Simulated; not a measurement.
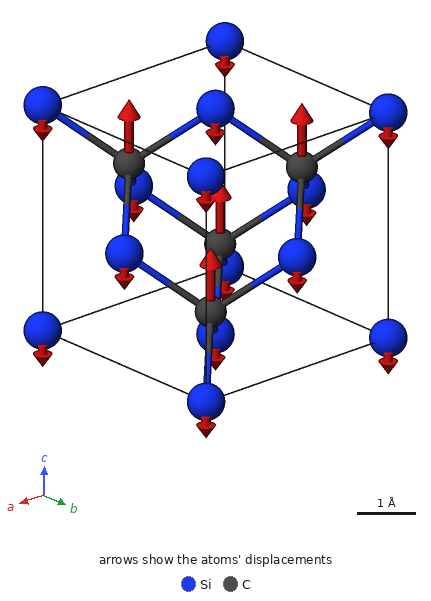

The lowest optical mode of a crystal of SiC relaxed at 15 GPa, space group F-43m (No. 216), at the zone centre. Displacements are drawn as red arrows; their common scale and sign are arbitrary. Style: ball-and-stick. Shown: the conventional cell (4 times the calculation's cell), from a free direction. Lengths and directions refer to the drawn axes.

Level of theory: DFT PBE, scalar-relativistic, plane waves, PAW. Set-up: plane-wave cutoff 420 eV; k-point mesh 12 × 12 × 12; occupations fixed; target pressure 15 GPa; no spin polarisation.

Frequencies are those without the non-analytic (LO–TO) term.

**Is this crystal at a minimum with respect to the drawn distortion?**

Yes: this softest mode has a real frequency, and so have all others here. That speaks for this wave vector alone: the rest of the zone isn't judged here. This is the T₂ mode (triply degenerate; one member of the set is drawn) at 831 cm⁻¹, the only optical level, infrared- and Raman-active by symmetry. The C sublattice moves against the Si sublattice, along c; the kinetic energy is shared as C 70 %, Si 30 %. Its infrared intensity is 62 (D/Å)²/amu for the set. The value is the transverse one; the longitudinal partner lies at 1009 cm⁻¹.

Time and hardware: the PBE phonon run behind this took 24 s of wall time on one thread of Intel Xeon Platinum 8488C (Sapphire Rapids), with a peak memory of 0.59 GiB. Command: `dft run input.yaml --threads 1 --pin off --max-ram 3072MiB --backend cpu --events-out ev --progress --plain --runs-dir out`. The host was shared, so the time is rough. The program was a development build.
